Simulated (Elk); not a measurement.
## Run report: MgBr$_{2}$, density-of-states calculation (part 2 of 2)

Continued. System: MgBr$_{2}$ (P-3m1, 3 atoms in the cell). Method: DFT, PBEsol, all-electron APW+lo, Dirac cores, scalar-relativistic bands, no spin polarisation (Elk 11.2.3 (patched build)); R·Gmax 7, 6×6×4 k-mesh. The structure derives from an entry of the Crystallography Open Database.

Geometry of the input (Å; fractional positions):
```
3.8100  0.0000  0.0000
-1.9050  3.2996  0.0000
0.0000  0.0000  6.2600
Mg 0.0000  0.0000  0.0000
Br 0.3333  0.6667  0.2500
Br 0.6667  0.3333  0.7500
```

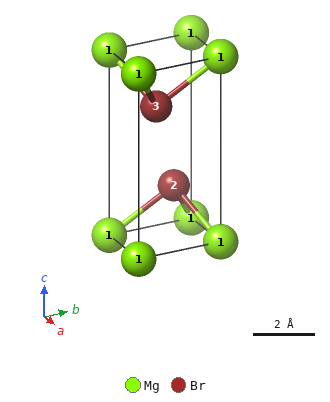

Figure 1. The structure as given in the input (ball-and-stick view of the cell of the calculation, seen slightly off an axis; atoms are numbered from 1 in the order of the input). An atom can appear more than once, as a periodic image.

## INFO.OUT, continued
```
┌─────────────────┐
│ Loop number : 2 │
└─────────────────┘

Energies :
 Fermi                       :    -0.58040535012337E-01
 sum of occupied eigenvalues :     -3143.4873751236
 electron kinetic            :      5537.5101882871
 core electron kinetic       :      5046.8303992113
 Coulomb                     :     -10753.999055131
 Coulomb potential           :     -8417.5516928093
 nuclear-nuclear             :     -617.71237703933
 electron-nuclear            :     -11865.560525033
 Hartree                     :      1729.2738469420
 Madelung                    :     -6545.2232087259
 xc potential                :     -263.44587060137
 exchange                    :     -192.69397957246
 correlation                 :     -4.4478798727575
 electron entropic           :    -0.21613065265182E-11
 total energy                :     -5413.6307262887

Charges :
 core                        :    44.00000000
 valence                     :    38.00000000
 interstitial                :    3.736779983
 muffin-tins (core leakage)
  species : 1 (Mg)
   atom 1                    :    10.47853324     (  0.1480627514E-01)
  species : 2 (Br)
   atom 1                    :    33.89234339     (  0.8740390616E-05)
   atom 2                    :    33.89234339     (  0.8740390616E-05)
 total in muffin-tins        :    78.26322002
 total calculated charge     :    81.98488638
 total charge                :    82.00000000
 error                       :   0.1511361976E-01

RMS change in Kohn-Sham potential (target) :   0.4472628871     (  0.1000000000E-05)
Absolute change in total energy (target)   :    3.267044390     (  0.1000000000E-04)

[... loops left out ...]

┌──────────────────┐
│ Loop number : 15 │
└──────────────────┘

Energies :
 Fermi                       :     0.50626790868396E-01
 sum of occupied eigenvalues :     -3135.0020881116
 electron kinetic            :      5541.3425134549
 core electron kinetic       :      5048.6895322392
 Coulomb                     :     -10754.128325293
 Coulomb potential           :     -8417.7516153127
 nuclear-nuclear             :     -617.71237703933
 electron-nuclear            :     -11865.440688998
 Hartree                     :      1729.0247407445
 Madelung                    :     -6545.2525176365
 xc potential                :     -258.59298625390
 exchange                    :     -192.69413085580
 correlation                 :     -4.4484865639897
 electron entropic           :    -0.21331272295065E-11
 total energy                :     -5409.9284292577

Charges :
 core                        :    44.00000000
 valence                     :    38.00000000
 interstitial                :    3.794763495
 muffin-tins (core leakage)
  species : 1 (Mg)
   atom 1                    :    10.52196628     (  0.1339076147E-01)
  species : 2 (Br)
   atom 1                    :    33.84163511     (  0.8726884847E-05)
   atom 2                    :    33.84163511     (  0.8726884847E-05)
 total in muffin-tins        :    78.20523650
 total calculated charge     :    81.98631071
 total charge                :    82.00000000
 error                       :   0.1368929161E-01

RMS change in Kohn-Sham potential (target) :   0.3650525809E-07 (  0.1000000000E-05)
Absolute change in total energy (target)   :   0.6650207979E-05 (  0.1000000000E-04)

Convergence targets achieved

┌──────────────────┐
│ Loop number : 16 │
└──────────────────┘

Energies :
 Fermi                       :     0.50626760770662E-01
 sum of occupied eigenvalues :     -3135.0020901990
 electron kinetic            :      5541.3425115621
 core electron kinetic       :      5048.6895314742
 Coulomb                     :     -10754.128325314
 Coulomb potential           :     -8417.7516158695
 nuclear-nuclear             :     -617.71237703933
 electron-nuclear            :     -11865.440688744
 Hartree                     :      1729.0247404691
 Madelung                    :     -6545.2525173796
 xc potential                :     -258.59298589161
 exchange                    :     -192.69413083531
 correlation                 :     -4.4484865654099
 electron entropic           :    -0.21331271643264E-11
 total energy                :     -5409.9284311530

Charges :
 core                        :    44.00000000
 valence                     :    38.00000000
 interstitial                :    3.794763563
 muffin-tins (core leakage)
  species : 1 (Mg)
   atom 1                    :    10.52196627     (  0.1339076131E-01)
  species : 2 (Br)
   atom 1                    :    33.84163509     (  0.8726884737E-05)
   atom 2                    :    33.84163509     (  0.8726884737E-05)
 total in muffin-tins        :    78.20523644
 total calculated charge     :    81.98631071
 total charge                :    82.00000000
 error                       :   0.1368929109E-01

┌──────────────────────────────┐
│ Self-consistent loop stopped │
└──────────────────────────────┘

Warning : the lowest level lies among the core levels :   -2.689435483      -1.471177054

Warning : core states of species 1 leak from the muffin-tin :   0.1339076131E-01

Wrote STATE.OUT
```

## File EVALCORE.OUT
```
Species :    1 (Mg), atom :    1
 n =  1, l =  0, k =  1 :   -45.94427480
 n =  2, l =  1, k =  1 :   -1.481757716
 n =  2, l =  1, k =  2 :   -1.471177054

Species :    2 (Br), atom :    1
 n =  1, l =  0, k =  1 :   -488.5867368
 n =  2, l =  0, k =  1 :   -63.30658777
 n =  2, l =  1, k =  1 :   -56.99190027
 n =  2, l =  1, k =  2 :   -55.24818501
 n =  3, l =  0, k =  1 :   -8.420718722
 n =  3, l =  1, k =  1 :   -6.226035561
 n =  3, l =  1, k =  2 :   -5.974869050

Species :    2 (Br), atom :    2
 n =  1, l =  0, k =  1 :   -488.5867368
 n =  2, l =  0, k =  1 :   -63.30658777
 n =  2, l =  1, k =  1 :   -56.99190027
 n =  2, l =  1, k =  2 :   -55.24818501
 n =  3, l =  0, k =  1 :   -8.420718722
 n =  3, l =  1, k =  1 :   -6.226035561
 n =  3, l =  1, k =  2 :   -5.974869050
```

## File LINENGY.OUT
```
Species : 1 (Mg), atom : 1
 APW functions :
  l = 0, energy derivative = 0 :   0.1500000000
  l = 1, energy derivative = 0 :   0.1500000000
  l = 2, energy derivative = 0 :   0.1500000000
  l = 3, energy derivative = 0 :   0.1500000000
  l = 4, energy derivative = 0 :   0.1500000000
  l = 5, energy derivative = 0 :   0.1500000000
  l = 6, energy derivative = 0 :   0.1500000000
  l = 7, energy derivative = 0 :   0.1500000000
  l = 8, energy derivative = 0 :   0.1500000000
 local-orbital functions :
  l.o. = 1, l = 0, energy derivative = 0 :   0.1500000000
  l.o. = 1, l = 0, energy derivative = 1 :   0.1500000000
  l.o. = 2, l = 1, energy derivative = 0 :   0.1500000000
  l.o. = 2, l = 1, energy derivative = 1 :   0.1500000000
  l.o. = 3, l = 0, energy derivative = 0 :   0.1500000000
  l.o. = 3, l = 0, energy derivative = 0 :   -2.689492595
  l.o. = 4, l = 2, energy derivative = 0 :   0.3000000000
  l.o. = 4, l = 2, energy derivative = 1 :   0.3000000000
  l.o. = 5, l = 2, energy derivative = 0 :   0.3000000000
  l.o. = 5, l = 2, energy derivative = 1 :   0.3000000000
  l.o. = 5, l = 2, energy derivative = 2 :   0.3000000000

Species : 2 (Br), atom : 1
 APW functions :
  l = 0, energy derivative = 0 :   0.1500000000
  l = 1, energy derivative = 0 :   0.1500000000
  l = 2, energy derivative = 0 :   0.1500000000
  l = 3, energy derivative = 0 :   0.1500000000
  l = 4, energy derivative = 0 :   0.1500000000
  l = 5, energy derivative = 0 :   0.1500000000
  l = 6, energy derivative = 0 :   0.1500000000
  l = 7, energy derivative = 0 :   0.1500000000
  l = 8, energy derivative = 0 :   0.1500000000
 local-orbital functions :
  l.o. = 1, l = 0, energy derivative = 0 :   0.1500000000
  l.o. = 1, l = 0, energy derivative = 1 :   0.1500000000
  l.o. = 2, l = 1, energy derivative = 0 :   0.1500000000
  l.o. = 2, l = 1, energy derivative = 1 :   0.1500000000
  l.o. = 3, l = 2, energy derivative = 0 :   0.1500000000
  l.o. = 3, l = 2, energy derivative = 1 :   0.1500000000
  l.o. = 4, l = 2, energy derivative = 0 :   0.1500000000
  l.o. = 4, l = 2, energy derivative = 0 :   -2.142038848
  l.o. = 5, l = 0, energy derivative = 0 :   0.1500000000
  l.o. = 5, l = 0, energy derivative = 0 :  -0.3881775992
  l.o. = 6, l = 2, energy derivative = 0 :   0.1500000000
  l.o. = 6, l = 2, energy derivative = 1 :   0.1500000000
  l.o. = 6, l = 2, energy derivative = 2 :   0.1500000000

Species : 2 (Br), atom : 2
 APW functions :
  l = 0, energy derivative = 0 :   0.1500000000
  l = 1, energy derivative = 0 :   0.1500000000
  l = 2, energy derivative = 0 :   0.1500000000
  l = 3, energy derivative = 0 :   0.1500000000
  l = 4, energy derivative = 0 :   0.1500000000
  l = 5, energy derivative = 0 :   0.1500000000
  l = 6, energy derivative = 0 :   0.1500000000
  l = 7, energy derivative = 0 :   0.1500000000
  l = 8, energy derivative = 0 :   0.1500000000
 local-orbital functions :
  l.o. = 1, l = 0, energy derivative = 0 :   0.1500000000
  l.o. = 1, l = 0, energy derivative = 1 :   0.1500000000
  l.o. = 2, l = 1, energy derivative = 0 :   0.1500000000
  l.o. = 2, l = 1, energy derivative = 1 :   0.1500000000
  l.o. = 3, l = 2, energy derivative = 0 :   0.1500000000
  l.o. = 3, l = 2, energy derivative = 1 :   0.1500000000
  l.o. = 4, l = 2, energy derivative = 0 :   0.1500000000
  l.o. = 4, l = 2, energy derivative = 0 :   -2.142038848
  l.o. = 5, l = 0, energy derivative = 0 :   0.1500000000
  l.o. = 5, l = 0, energy derivative = 0 :  -0.3881775992
  l.o. = 6, l = 2, energy derivative = 0 :   0.1500000000
  l.o. = 6, l = 2, energy derivative = 1 :   0.1500000000
  l.o. = 6, l = 2, energy derivative = 2 :   0.1500000000
```

## Results in brief

| quantity | value |
| --- | --- |
| outcome | converged |
| space group (tolerance 0.01 Å) | P-3m1 (164) |
| total energy | −5409.928431 hartree |
| Fermi energy | 0.050627 hartree |
| hardware | 1 thread of Arm Neoverse V2, 24 GiB of memory available, shared host |
| wall time | 17 s |
| peak memory | 0.07 GiB |

## Notes

The program warns: the lowest level lies among the core levels :   -2.689435483      -1.471177054 is it the species file's wish, or a core state in the basis a second time?; core states of species 1 leak from the muffin-tin.
